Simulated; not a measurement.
Here is a crystal structure:

```
Na Au
1.0
     7.79000    0.00000    0.00000
     0.00000    7.79000    0.00000
     0.00000    0.00000    7.79000
Na Au
8 16
Cartesian
  0.0000 0.0000 0.0000
  1.9475 5.8425 5.8425
  0.0000 3.8950 3.8950
  1.9475 1.9475 1.9475
  3.8950 0.0000 3.8950
  5.8425 5.8425 1.9475
  3.8950 3.8950 0.0000
  5.8425 1.9475 5.8425
  0.9738 0.9738 4.8688
  4.8688 6.8163 6.8163
  6.8163 6.8163 4.8688
  2.9213 0.9738 6.8163
  0.9738 4.8688 0.9738
  4.8688 2.9213 2.9213
  6.8163 2.9213 0.9738
  2.9213 4.8688 2.9213
  4.8688 0.9738 0.9738
  0.9738 6.8163 2.9213
  2.9213 6.8163 0.9738
  6.8163 0.9738 2.9213
  4.8688 4.8688 4.8688
  0.9738 2.9213 6.8163
  2.9213 2.9213 4.8688
  6.8163 4.8688 6.8163
```

### Before looking at a picture, describe the arrangement of atoms.

The structure is one of NaAu2. Space group Fd-3m (No. 227), lattice face-centred cubic. This arrangement goes by the name cubic Laves phase (C15, MgCu₂ type). The cell comprises 8 formula units: 8 Na, 16 Au. Na is linked to twelve Au and four Na (3.23 Å to Au, 3.37 Å to Na). About every Au there are six Na and six Au (3.23 Å to Na, 2.75 Å to Au). The bonds build a three-dimensional framework.

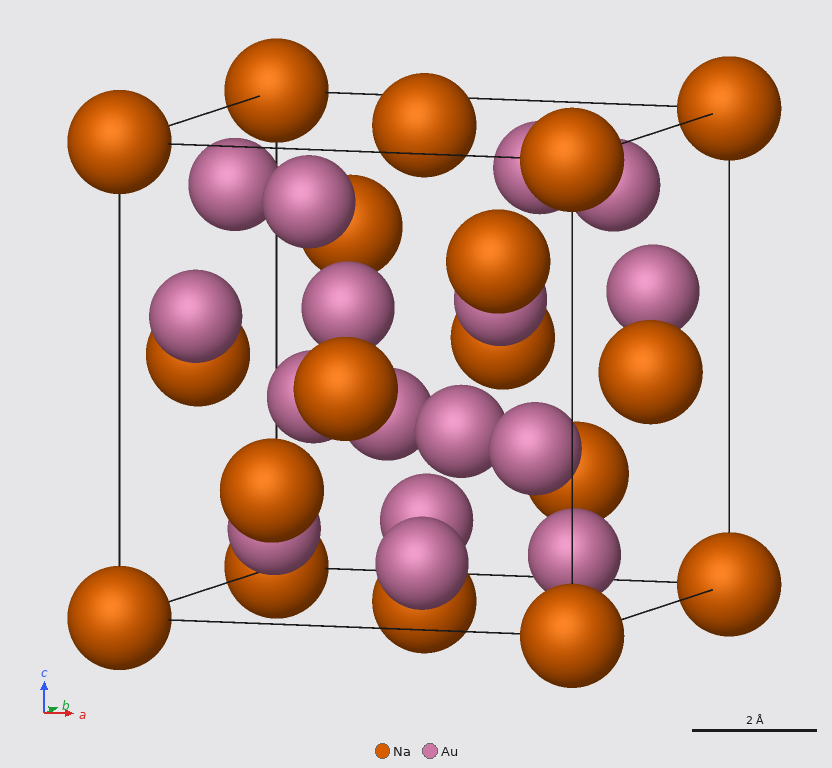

Spheres-only drawing of the structure, looking slightly off an axis. The parallelepiped is the conventional unit cell. Colours: sodium orange, gold pink.

Starting structure: a structure based on an entry of the Crystallography Open Database. Earlier steps of the study may have refined or changed the cell and positions. It was run through an electronic-structure code as a DFT input.

The r2SCAN single point behind this (6 atoms in its input) took 2.7 s of wall time on 2 threads of Intel Xeon Platinum 8559C (Emerald Rapids), with a peak memory of 0.84 GiB. Command: `dft run input.yaml --threads 2 --pin off --max-ram 5120MiB --backend cpu --events-out ev --progress --plain --runs-dir out`. The host was shared with other jobs. The program was a development build.
